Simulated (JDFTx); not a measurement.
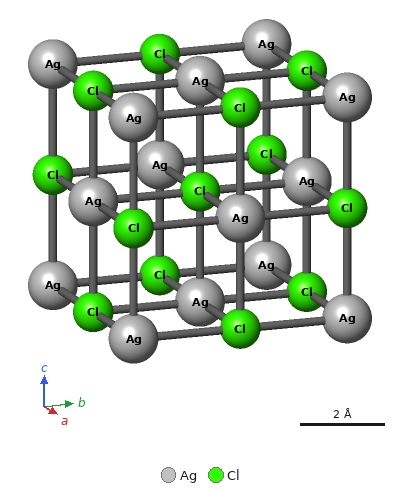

Fig. 1: The structure as given in the input (ball-and-stick view of the cell 4 times as large as that of the calculation, set on its symmetry axes, seen slightly off an axis). Near neighbours in the crystal (not all of them lie inside the picture): Ag has 6 Cl at 2.73 to 2.74 Å; Cl has 6 Ag at 2.73 to 2.74 Å.

## Run report: AgCl, band-structure run

AgCl (2 atoms in the cell), computed with Kohn-Sham DFT of a periodic cell, TASK, SG15-PBE-1.2, no spin polarisation (JDFTx 1.7.0 (patched build)).

The structure derives from an entry of the Crystallography Open Database.

### Input
```
lattice \
    0.0000000000     5.1684009509     5.1684009509 \
    5.1684009509     0.0000000000     5.1684009509 \
    5.1684009509     5.1684009509     0.0000000000
coords-type Lattice
ion Ag     0.0000000000     0.0000000000     0.0000000000 1
ion Cl     0.5000000000     0.5000000000     0.5000000000 1

ion-species pseudo/Ag.upf
ion-species pseudo/Cl.upf
elec-cutoff 40 320
elec-ex-corr mgga-x-task lda-c-pw
elec-smearing Fermi 0.0018374661
elec-n-bands 19
electronic-minimize nIterations 30 energyDiffThreshold 1e-06
davidson-band-ratio 1.3
forces-output-coords Cartesian
include path.kpoints
symmetries none
fix-electron-density run.$VAR

dump-name bands.$VAR
dump End Ecomponents EigStats BandEigs Kpoints Forces
```

### File path.kpoints
```
kpoint +0.0000000000 +0.0000000000 +0.0000000000 0.020000000000
kpoint +0.0714285714 +0.0000000000 +0.0714285714 0.020000000000
kpoint +0.1428571429 +0.0000000000 +0.1428571429 0.020000000000
kpoint +0.2142857143 +0.0000000000 +0.2142857143 0.020000000000
kpoint +0.2857142857 +0.0000000000 +0.2857142857 0.020000000000
kpoint +0.3571428571 +0.0000000000 +0.3571428571 0.020000000000
kpoint +0.4285714286 +0.0000000000 +0.4285714286 0.020000000000
kpoint +0.5000000000 +0.0000000000 +0.5000000000 0.020000000000
kpoint +0.5000000000 +0.0833333333 +0.5833333333 0.020000000000
kpoint +0.5000000000 +0.1666666667 +0.6666666667 0.020000000000
kpoint +0.5000000000 +0.2500000000 +0.7500000000 0.020000000000
kpoint +0.4375000000 +0.3125000000 +0.7500000000 0.020000000000
kpoint +0.3750000000 +0.3750000000 +0.7500000000 0.020000000000
kpoint +0.3281250000 +0.3281250000 +0.6562500000 0.020000000000
kpoint +0.2812500000 +0.2812500000 +0.5625000000 0.020000000000
kpoint +0.2343750000 +0.2343750000 +0.4687500000 0.020000000000
kpoint +0.1875000000 +0.1875000000 +0.3750000000 0.020000000000
kpoint +0.1406250000 +0.1406250000 +0.2812500000 0.020000000000
kpoint +0.0937500000 +0.0937500000 +0.1875000000 0.020000000000
kpoint +0.0468750000 +0.0468750000 +0.0937500000 0.020000000000
kpoint +0.0000000000 +0.0000000000 +0.0000000000 0.020000000000
kpoint +0.0833333333 +0.0833333333 +0.0833333333 0.020000000000
kpoint +0.1666666667 +0.1666666667 +0.1666666667 0.020000000000
kpoint +0.2500000000 +0.2500000000 +0.2500000000 0.020000000000
kpoint +0.3333333333 +0.3333333333 +0.3333333333 0.020000000000
kpoint +0.4166666667 +0.4166666667 +0.4166666667 0.020000000000
kpoint +0.5000000000 +0.5000000000 +0.5000000000 0.020000000000
kpoint +0.5250000000 +0.4500000000 +0.5250000000 0.020000000000
kpoint +0.5500000000 +0.4000000000 +0.5500000000 0.020000000000
kpoint +0.5750000000 +0.3500000000 +0.5750000000 0.020000000000
kpoint +0.6000000000 +0.3000000000 +0.6000000000 0.020000000000
kpoint +0.6250000000 +0.2500000000 +0.6250000000 0.020000000000
kpoint +0.5625000000 +0.2500000000 +0.6875000000 0.020000000000
kpoint +0.5000000000 +0.2500000000 +0.7500000000 0.020000000000
kpoint +0.5000000000 +0.2916666667 +0.7083333333 0.020000000000
kpoint +0.5000000000 +0.3333333333 +0.6666666667 0.020000000000
kpoint +0.5000000000 +0.3750000000 +0.6250000000 0.020000000000
kpoint +0.5000000000 +0.4166666667 +0.5833333333 0.020000000000
kpoint +0.5000000000 +0.4583333333 +0.5416666667 0.020000000000
kpoint +0.5000000000 +0.5000000000 +0.5000000000 0.020000000000
kpoint +0.4791666667 +0.4791666667 +0.5416666667 0.020000000000
kpoint +0.4583333333 +0.4583333333 +0.5833333333 0.020000000000
kpoint +0.4375000000 +0.4375000000 +0.6250000000 0.020000000000
kpoint +0.4166666667 +0.4166666667 +0.6666666667 0.020000000000
kpoint +0.3958333333 +0.3958333333 +0.7083333333 0.020000000000
kpoint +0.3750000000 +0.3750000000 +0.7500000000 0.020000000000
kpoint +0.6250000000 +0.2500000000 +0.6250000000 0.020000000000
kpoint +0.5833333333 +0.1666666667 +0.5833333333 0.020000000000
kpoint +0.5416666667 +0.0833333333 +0.5416666667 0.020000000000
kpoint +0.5000000000 +0.0000000000 +0.5000000000 0.020000000000
```

Machine: 1 thread of Intel Xeon (Sapphire Rapids), 16 GiB of memory available, shared host.

Launch command:
```bash
jdftx -c 1 -i bands.in -o bands.out
```

### Output
```
*************** JDFTx 1.7.0 (patched build) ***************

Input parsed successfully to the following command list (including defaults):
[... the input with its defaults ...]

---------- Initializing the Grid ----------
R =
[            0       5.1684       5.1684  ]
[       5.1684            0       5.1684  ]
[       5.1684       5.1684            0  ]
unit cell volume = 276.12
G =
[  -0.607846   0.607846   0.607846  ]
[   0.607846  -0.607846   0.607846  ]
[   0.607846   0.607846  -0.607846  ]
Minimum fftbox size, Smin = [  60  60  60  ]
Chosen fftbox size, S = [  60  60  60  ]

---------- Initializing tighter grid for wavefunction operations ----------
R =
[            0       5.1684       5.1684  ]
[       5.1684            0       5.1684  ]
[       5.1684       5.1684            0  ]
unit cell volume = 276.12
G =
[  -0.607846   0.607846   0.607846  ]
[   0.607846  -0.607846   0.607846  ]
[   0.607846   0.607846  -0.607846  ]
Minimum fftbox size, Smin = [  44  44  44  ]
Chosen fftbox size, S = [  48  48  48  ]

---------- Exchange Correlation functional ----------
Initialized LibXC exchange functional 'TASK exchange of Aschebrock and Kuemmel'
Initialized LibXC correlation functional 'Perdew & Wang'

---------- Setting up pseudopotentials ----------
Width of ionic core gaussian charges (only for fluid interactions / plotting) set to 0

Reading pseudopotential file 'pseudo/Ag.upf':
  'Ag' pseudopotential, 'PBE' functional
  Generated using ONCVPSP code by D. R. Hamann
  19 valence electrons, 0 orbitals, 6 projectors, 602 radial grid points, with lMax = 2
  Core radius for overlap checks: 2.16 bohrs.

Reading pseudopotential file 'pseudo/Cl.upf':
  'Cl' pseudopotential, 'PBE' functional
  Generated using ONCVPSP code by D. R. Hamann
  7 valence electrons, 0 orbitals, 4 projectors, 602 radial grid points, with lMax = 1
  Core radius for overlap checks: 2.06 bohrs.

Initialized 2 species with 2 total atoms.

Folded 50 k-points by 1x1x1 to 50 k-points.

---------- Setting up k-points, bands, fillings ----------
No reducable k-points.
Computing the number of bands and number of electrons
Calculating initial fillings.
nElectrons:  26.000000   nBands: 19   nStates: 50

----- Setting up reduced wavefunction bases (one per k-point) -----
average nbasis = 3334.680 , ideal nbasis = 3336.434

---------- Setting up ewald sum ----------
Optimum gaussian width for ewald sums = 2.347398 bohr.
Real space sum over 1331 unit cells with max indices [  5  5  5  ]
Reciprocal space sum over 2197 terms with max indices [  6  6  6  ]

---------- Allocating electronic variables ----------
Reading n from file 'run.n' ... done
Reading tau from file 'run.tau' ... done
Initializing wave functions:  (No orbitals for LCAO)  bandwidth-limited random numbers

----------- Band structure minimization -------------
Minimization will be done independently for each quantum number.

---- Minimization of quantum number:     0  [ +0.0000000 +0.0000000 +0.0000000 ]  0.040000000 ----
BandDavidson: Iter:   0  Eband: +0.495978470045372
BandDavidson: Iter:   1  Eband: +0.098691962289904  dEband: -3.972865e-01
BandDavidson: Iter:   2  Eband: -0.040437088724392  dEband: -1.391291e-01
BandDavidson: Iter:   3  Eband: -0.080171790179488  dEband: -3.973470e-02
[... 784 lines of inner loops ...]
BandDavidson: Iter:  11  Eband: -0.101514014782509  dEband: -1.325842e-06
BandDavidson: Iter:  12  Eband: -0.101514397489446  dEband: -3.827069e-07
BandDavidson: Converged (dEband<1.000000e-06)
	FillingsUpdate:  mu: +0.359294739  nElectrons: 26.000000

Dumping 'bands.eigStats' ...
	eMin: -3.149174 at state 20 ( [ +0.000000 +0.000000 +0.000000 ] spin 0 )
	HOMO: +0.316483 at state 39 ( [ +0.500000 +0.500000 +0.500000 ] spin 0 )
	mu  : +0.359295
	LUMO: +0.400138 at state 20 ( [ +0.000000 +0.000000 +0.000000 ] spin 0 )
	eMax: +0.964163 at state 6 ( [ +0.428571 +0.000000 +0.428571 ] spin 0 )
	HOMO-LUMO gap: +0.083656
	Optical gap  : +0.166268 at state 19 ( [ +0.046875 +0.046875 +0.093750 ] spin 0 )
Done!
```

### Summary

```json
{"quantity": "outcome", "value": "converged"}
{"quantity": "space group (tolerance 0.01 Å)", "value": "Fm-3m (225)"}
{"quantity": "electrons treated", "value": "26"}
{"quantity": "gap on the band path", "value": "2.28 eV"}
{"quantity": "wall time", "value": "2 min"}
{"quantity": "peak memory", "value": "0.12 GiB"}
```

Points of doubt noted for this run: coarse mesh; metagga forces on grid.
